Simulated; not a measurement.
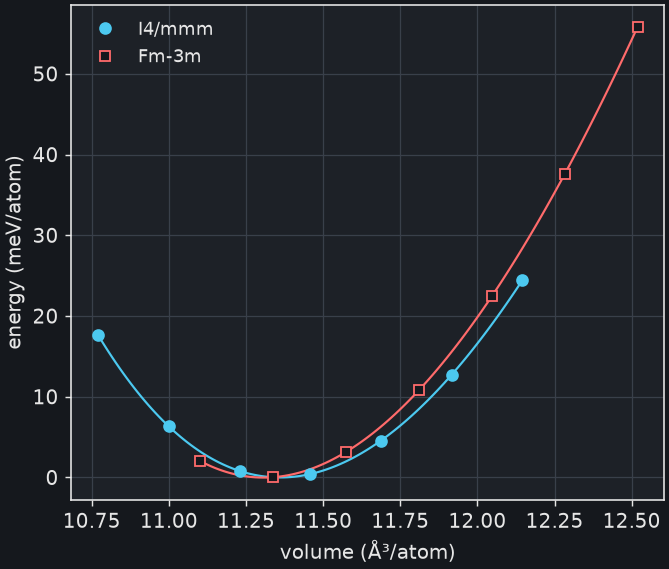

Computed with an electronic-structure code: all-electron LAPW DFT, no spin polarisation; energies at scaled volumes of the given cell, shape and fractions fixed, counted from the fit's minimum, third-order Birch-Murnaghan fit. Level: PBEsol.

k mesh 13×13×13; occupations Fermi–Dirac; smearing width 0.05 eV; potentials all electron LAPW, scalar relativistic.

Caption: Energy against volume, with one curve for each structure, for Cu. Each energy curve has its own zero, so the curves don't rank the structures.

The fitted equilibrium volumes, smallest first, are Fm-3m 11.307, I4/mmm 11.361 Å³/atom. The fitted bulk moduli, smallest first, are I4/mmm 165.3, Fm-3m 168.9 GPa.

Limits of the calculation: the atomic fractions, and in a volume scan the shape, are frozen while scaling, which makes layered, chain and framework solids too stiff.

Timing: of two timed runs behind this (PBEsol equation of state), the shorter took 35 s of wall time and the longer 82 s, on one thread of Arm Neoverse V2 or Intel Xeon Platinum 8488C (Sapphire Rapids). The hosts were shared with other jobs. The program was a development build.
